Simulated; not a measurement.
# Run report: Ni₃O₄, band-structure calculation (part 2 of 2)

Ni₃O₄ (Cmmm, 7 atoms in the cell); DFT PBEsol, scalar-relativistic, plane waves, PAW, spin-polarised; cutoff 420 eV, 8×8×14 k-mesh, Gaussian smearing of 0.1 eV, collinear spins. The structure comes from a database or a generator, so it may or may not be a known phase.

Geometry of the input (Å; fractional positions):
```
3.0048  -4.0577  0.0000
3.0048  4.0577  0.0000
0.0000  0.0000  2.8952
Ni 0.5000  0.0000  0.5000
Ni 0.0000  0.5000  0.5000
Ni 0.0000  0.0000  0.0000
O  0.7932  0.7932  0.5000
O  0.2068  0.2068  0.5000
O  0.2311  0.7689  0.0000
O  0.7689  0.2311  0.0000
```

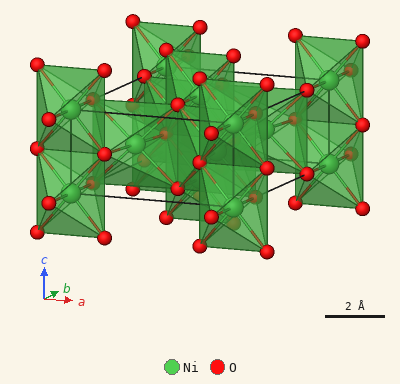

Fig. 1: The input geometry (polyhedral view of the cell 2 times as large as that of the calculation, set on its symmetry axes, seen slightly off an axis; polyhedra are completed across the faces of the cell). An atom can appear more than once, as a periodic image.

**The program's output, continued**
```
--- Per-component energies (eV) ---
  E_band       = -1238.158748
  E_kinetic    = 1523.478766
  E_local      = -14917.759174  (includes V_loc(G=0)·N_el)
  E_nonlocal   = 2110.193306
  E_hartree    = 6221.007704
  E_xc         = -536.889301
  E_vxc        = -691.516376  (∫ρ·V_xc dr)
  E_paw        = -5389.810454  (= ΣΔE_a)
  E_vpaw       = -1704.595416  (= ΣTr[D̂ρ^β])
  E_aug_tail   = 0.010761  (compensation charges beyond the density's cutoff)
  E_ewald      = -8663.802583
  E_core_change = 0.733018  (= ΣΔE_core)
  E_smearing   = -0.025061  (= −TS)
  E_closure    = -0.000000  (closes the sum)
  Σ components = -19652.863018   (vs F -19652.863018, Δ=0.00e0)
--- Forces (eV/Å), atoms counted from 1 ---
  atom   1  Ni     0.00000000     0.00000000     0.00000000
  atom   2  Ni     0.00000000     0.00000000     0.00000000
  atom   3  Ni     0.00000000     0.00000000     0.00000000
  atom   4  O      0.21869604     0.00000000     0.00000000
  atom   5  O     -0.21869604     0.00000000     0.00000000
  atom   6  O      0.00000000     0.14317772     0.00000000
  atom   7  O      0.00000000    -0.14317772     0.00000000
  max |Σ_I F_I| component: 5.55e-17 eV/Å
--- Stress (GPa, compression-positive) ---
       -9.657800       0.000000       0.000000
        0.000000     -10.736223       0.000000
        0.000000       0.000000     -10.439620
  P = ⅓ Tr σ = -10.2779 GPa (-102.779 kbar)
--- Band table (eV; the first three rows and the last of 336) ---
  k-point 0 ↑: bands = ["-93.6621", "-92.7477", "-92.7471", "-54.2593", "-54.2079", "-54.0677", "-53.3618", "-53.3560", "-53.2560", "-53.2480", "-53.2337", "-53.2323", "-9.5487", "-8.0069", "-7.7949", "-7.6284", "2.7074", "3.5812", "4.4904", "4.8973", "5.0408", "5.2829", "5.3319", "6.7413", "6.8575", "7.9613", "8.1812", "8.1949", "8.2952", "8.4059", "8.4633", "8.5696", "8.5697", "9.1111", "9.1330", "9.2158", "9.2281", "9.5023", "9.6965", "11.5010", "11.6622", "11.7630", "11.9172", "13.9645", "18.0622", "18.5959", "19.7381", "20.7685", "22.7284", "23.1321", "24.5421", "25.9555", "26.8219", "27.8538", "28.1963", "28.4263"]
  k-point 1 ↑: bands = ["-93.6620", "-92.7477", "-92.7470", "-54.2592", "-54.2091", "-54.0675", "-53.3617", "-53.3559", "-53.2559", "-53.2479", "-53.2347", "-53.2333", "-9.5049", "-7.9962", "-7.7855", "-7.6252", "2.7730", "3.6401", "4.4578", "4.8804", "5.0545", "5.3089", "5.3478", "6.4708", "6.6954", "7.7916", "7.8835", "8.1221", "8.3558", "8.4646", "8.5715", "8.6672", "8.8868", "9.1258", "9.1689", "9.2049", "9.2486", "9.5088", "9.7148", "11.3552", "11.6417", "11.7104", "11.8099", "14.1741", "18.2725", "18.8019", "19.8711", "20.7358", "22.7448", "23.1582", "24.3968", "25.5559", "26.9145", "27.7283", "27.9142", "28.3206"]
  k-point 2 ↑: bands = ["-93.6618", "-92.7475", "-92.7468", "-54.2589", "-54.2125", "-54.0671", "-53.3615", "-53.3557", "-53.2557", "-53.2477", "-53.2376", "-53.2362", "-9.3772", "-7.9657", "-7.7625", "-7.6163", "2.9651", "3.8108", "4.3645", "4.8410", "5.0764", "5.3841", "5.3895", "5.9119", "6.3559", "7.1141", "7.5772", "8.2434", "8.3450", "8.5750", "8.6932", "8.8162", "9.1068", "9.2085", "9.2757", "9.3070", "9.4167", "9.5275", "9.7641", "10.9825", "11.5559", "11.5619", "11.5745", "14.7291", "18.8293", "19.3613", "20.2446", "20.6421", "22.7568", "23.2300", "23.9824", "24.6519", "26.8017", "27.1446", "27.9183", "28.0084"]
  k-point 167 ↓: bands = ["-93.8102", "-91.5996", "-91.5988", "-54.4140", "-54.3563", "-54.2191", "-52.2581", "-52.2536", "-52.1347", "-52.1331", "-52.1202", "-52.1097", "-7.9047", "-7.7808", "-7.6808", "-7.6412", "2.6083", "3.5048", "4.4067", "4.6254", "5.2755", "5.3512", "5.8668", "6.1616", "6.9259", "7.1496", "7.1936", "7.2517", "8.1161", "8.3954", "8.4587", "9.5295", "9.5358", "9.6824", "10.1032", "10.2595", "10.3372", "10.4720", "10.7503", "11.4869", "11.7359", "12.7263", "12.7693", "17.5516", "17.9967", "19.0600", "20.7335", "21.2516", "22.2011", "23.4655", "23.6013", "24.3291", "25.2116", "25.5476", "27.6373", "27.7527"]
--- Löwdin populations: 7 sites ---
  site symbol       q [e]    m [muB]
     0     Ni     16.9576     0.9014
     1     Ni     16.9576     0.9014
     2     Ni     16.8141    -0.1077
     3      O      6.7044     0.0446
     4      O      6.7044     0.0446
     5      O      6.7695     0.1455
     6      O      6.7695     0.1455
  spilling = 0.004139 (of n_electrons = 78.000000)
--- Bader charges: 7 sites ---
  site symbol  charge [e]  shift [e]    m [muB]
     0     Ni      1.1439     0.0037     0.9394
     1     Ni      1.1439     0.0037     0.9394
     2     Ni      1.3438     0.0152    -0.1121
     3      O     -0.8645     0.0065     0.0352
     4      O     -0.8645     0.0065     0.0352
     5      O     -0.9512     0.0049     0.1193
     6      O     -0.9512     0.0049     0.1193
  estimated error of the sums over rays = 3.2e-4 e
```

**File bader_charges.tsv**
```
# site	symbol	x_ang	y_ang	z_ang	partial_charge_e	electrons	volume_ang3	relative_density_drop	shared_charge_e	partial_wave_shift_e	spin_moment_mub
# quadrature_error_electrons = 3.2e-4
0	Ni	1.5024	-2.0289	1.4476	1.14387	26.85613	9.29	-	1.14387	0.00373	0.93939
1	Ni	1.5024	2.0289	1.4476	1.14386	26.85614	9.29	-	1.14386	0.00373	0.93939
2	Ni	0.0000	0.0000	0.0000	1.34376	26.65624	7.05	-	1.34376	0.01517	-0.11207
3	O	4.7668	0.0000	1.4476	-0.86452	8.86452	11.72	-	-0.86452	0.00646	0.03519
4	O	1.2428	0.0000	1.4476	-0.86452	8.86452	11.72	-	-0.86452	0.00646	0.03519
5	O	3.0048	2.1818	0.0000	-0.95122	8.95122	10.76	-	-0.95122	0.00485	0.11925
6	O	3.0048	-2.1818	0.0000	-0.95123	8.95123	10.76	-	-0.95123	0.00485	0.11925
```

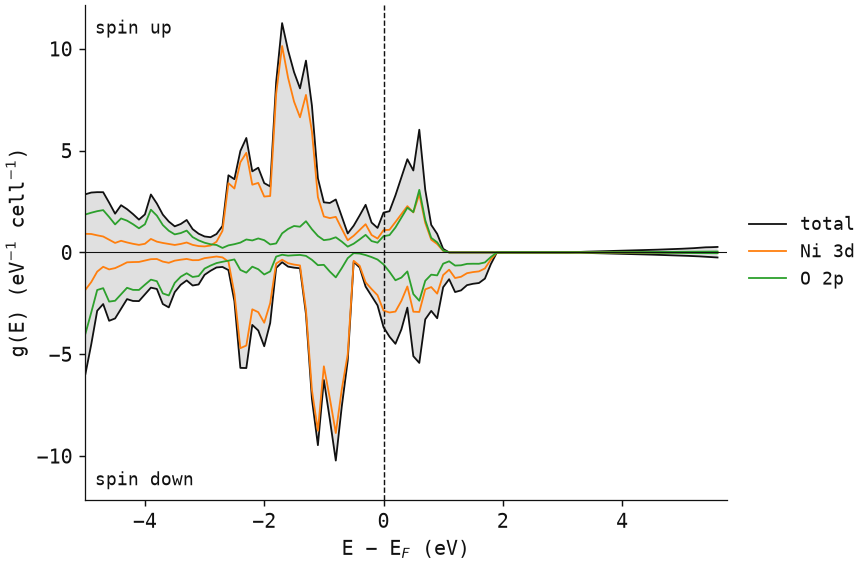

Fig. 2: Density of states (projected on Löwdin-orthogonalised atomic shells), with energies from the Fermi level. There are states at the Fermi level: a metal at this level of theory.

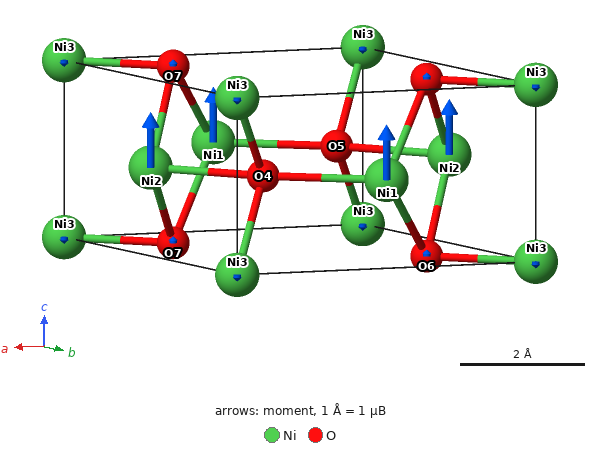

Fig. 3: Magnetic moments of the sites as blue arrows (ball-and-stick view of the cell of the calculation, seen at an oblique angle; atoms are numbered from 1 in the order of the input); small moments hardly show. The run is collinear, so the axis drawn is arbitrary. Site moments: Ni1, Ni2 (0.91 μB); Ni3 (−0.11 μB); O6, O7 (0.11 μB). They are counted near the atoms and needn't add up to the moment of the cell.

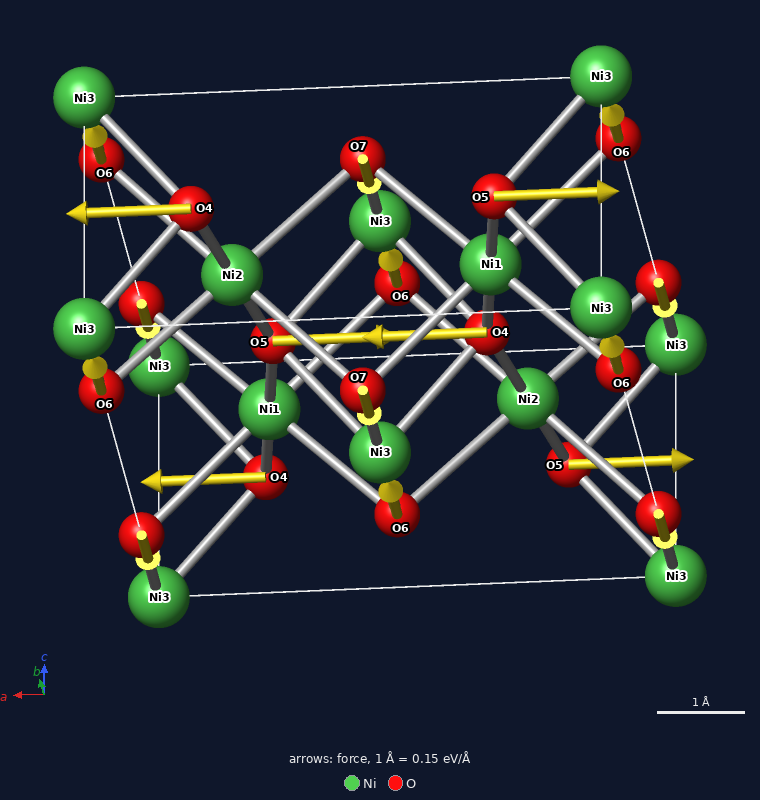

Fig. 4: Forces on the atoms as yellow arrows (ball-and-stick view of the cell 2 times as large as that of the calculation, set on its symmetry axes, seen at an oblique angle; atoms are numbered from 1 in the order of the input). The largest act on O4, O5 (0.22 eV/Å); O6, O7 (0.14 eV/Å). The geometry is not a stationary point of this energy.

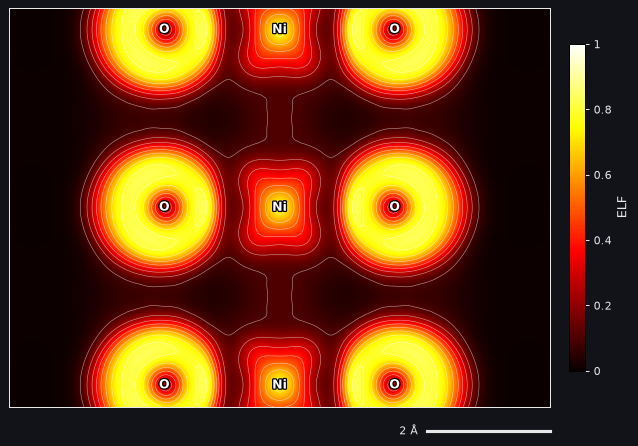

Fig. 5: Electron localisation function on the (100) plane of the conventional cell. Ni–O (1.88 Å): the ELF is about 0.30 at the midpoint; a polar contact without a shared pair, in a metal. The strong features right at Ni lie inside the PAW spheres (semicore, d or f shells) and say nothing about bonding. In a PAW calculation such maps are meaningful between the atoms, not at the nuclei.

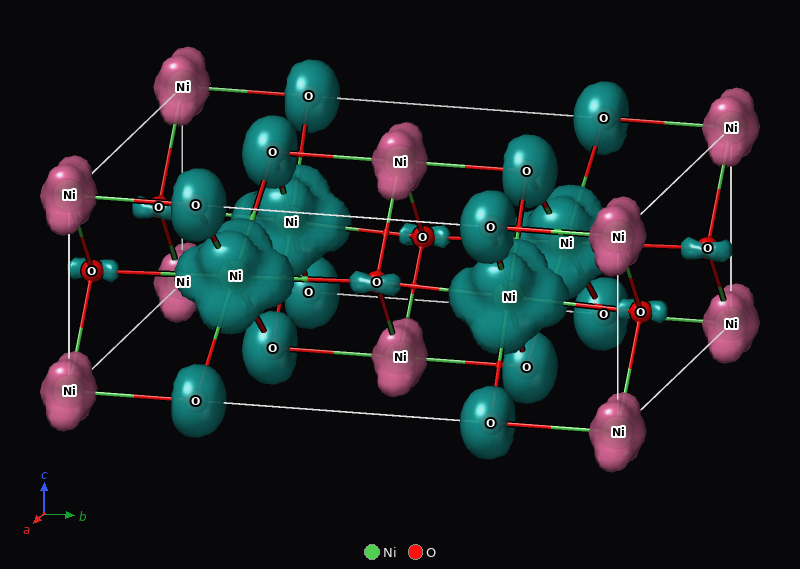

Fig. 6: Isosurfaces of the spin density (up minus down) at +0.08 (teal) and −0.08 e/Å³ (pink), seen at an oblique angle. Sticks mark near contacts. The outline is the cell set on symmetry axes. The cell of the calculation (7 atoms) carries 2.1 μB net.

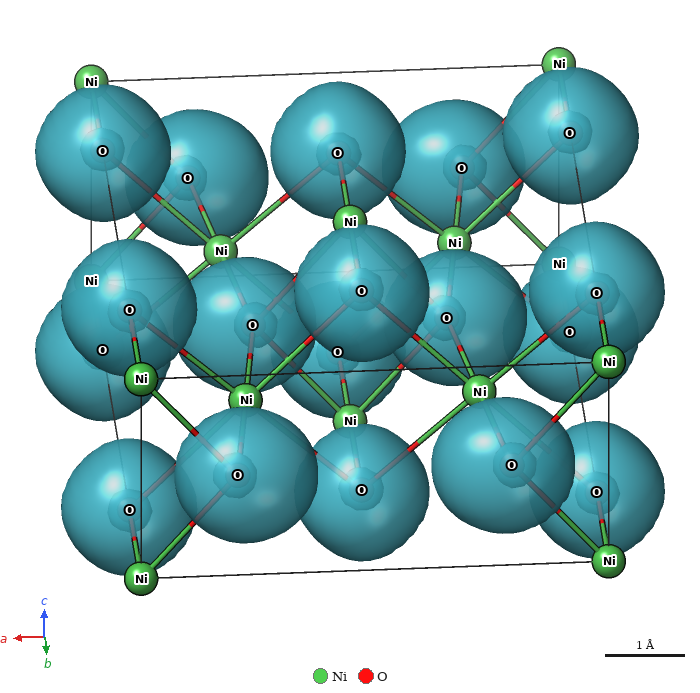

Fig. 7: Isosurface of the electron localisation function at 0.6 (cyan), seen at an oblique angle. Core shells and regions of very low density are left out. Sticks mark near contacts. The outline is the cell set on symmetry axes. Values along some short contacts: Ni–O (1.88 Å): the ELF is about 0.30 at the midpoint; no shared pair; the contact is polar. Ni–O (2.05 Å): the ELF is about 0.20 at the midpoint; no shared pair; the contact is polar.

**Results in brief**

- outcome: converged
- space group (tolerance 0.01 Å): Cmmm (65)
- electrons treated: 78
- free energy: −19652.8630 eV
- Fermi energy: 10.880 eV
- gap on the k-point mesh: none (metallic)
- net moment of the cell: 2.08 μB
- integrated absolute moment: 2.34 μB
- pressure: −10.28 GPa
- largest force (length of the vector): 0.219 eV/Å
- hardware: 1 thread of Intel Xeon @ 2.50GHz (Skylake/Cascade Lake), 189 GiB of memory available, shared host
- wall time: 13 min
- peak memory: 1.5 GiB

**Remarks**

The electronic state found may not be the lowest one. Notes on the run: the search outside the symmetry group is no proof of a minimum; another magnetic order may lie lower. The cell is under a tension of 10.3 GPa at this level, so it is not at its volume of zero pressure.
